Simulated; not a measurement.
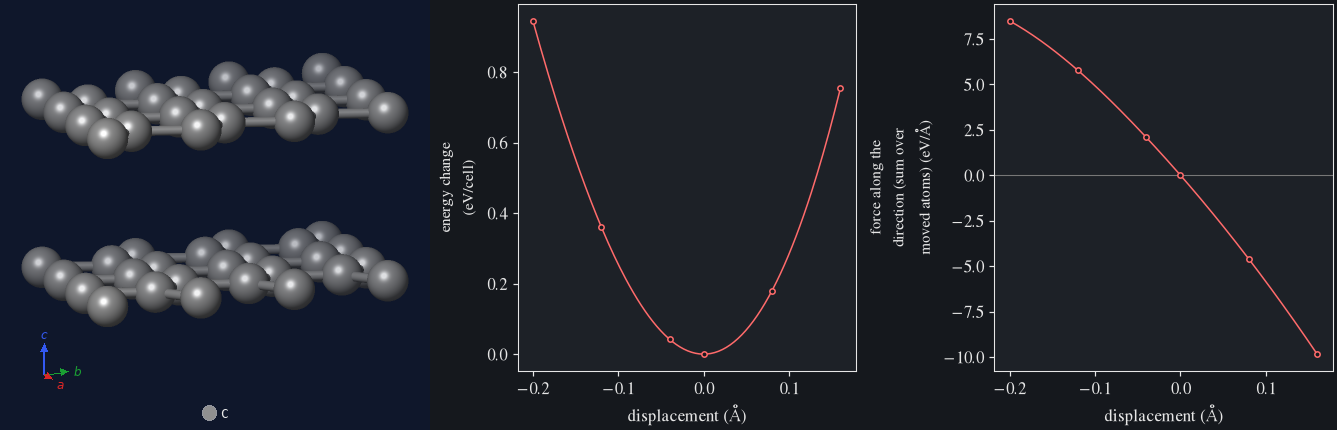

How it was computed, with an electronic-structure code: one atom of a crystal moved along a line, all else fixed, by plane-wave density functional theory with PAW datasets, free energies less that of the undisturbed cell; scalar-relativistic. Level: PBE with D3(BJ), no spin polarisation.

wave cutoff 420 eV; k mesh 24×24×2; occupations Gaussian; smearing width 0.15 eV; k shift (0, 0, 0) (mesh steps); start relaxed; moved atom 1; direction (0.7071, 0.7071, 0) (Cartesian unit vector).

The given structure:
```xyz
4
Lattice="2.4653 0.0000 0.0000 -1.2326 2.1350 0.0000 0.0000 0.0000 23.9223" Properties=species:S:1:pos:R:3 pbc="T T T"
C     0.0000    0.0000   13.6634
C     0.0000    0.0000   10.2589
C     0.0000    1.4233   10.2584
C     1.2326    0.7117   13.6638
```

Energy change and force along the direction (sum over moved atoms) against displacement for C, space group P-3m1 (No. 164). The slab (repeated in the plane, vacuum cut away) is drawn beside the plot.

The energy rises on both sides of the starting structure, which is therefore the lowest of these points. The energy change is 0.9451 eV/cell at displacement −0.20 Å and 0.7538 eV/cell at 0.16 Å; the lowest computed point is at displacement 0.00 Å (0.0000 eV/cell), and no other minimum shows. The force along the direction (sum over moved atoms) falls from 8.5 eV/Å at displacement −0.20 Å to −9.8 eV/Å at 0.16 Å, and changes sign near 0.00 Å.

Run times: 6 of the runs behind this (PBE+D3(BJ) single point; inputs of 4 atoms) took 6.1 to 62 s of wall time each (median 44 s), on one thread of Intel Xeon 6975P-C (Granite Rapids). Launch command: `dft run input.yaml --threads 1 --pin off --max-ram 2560MiB --backend cpu --events-out ev --progress --plain --runs-dir out`. The hosts were shared, so the times are rough. The program was a development build.
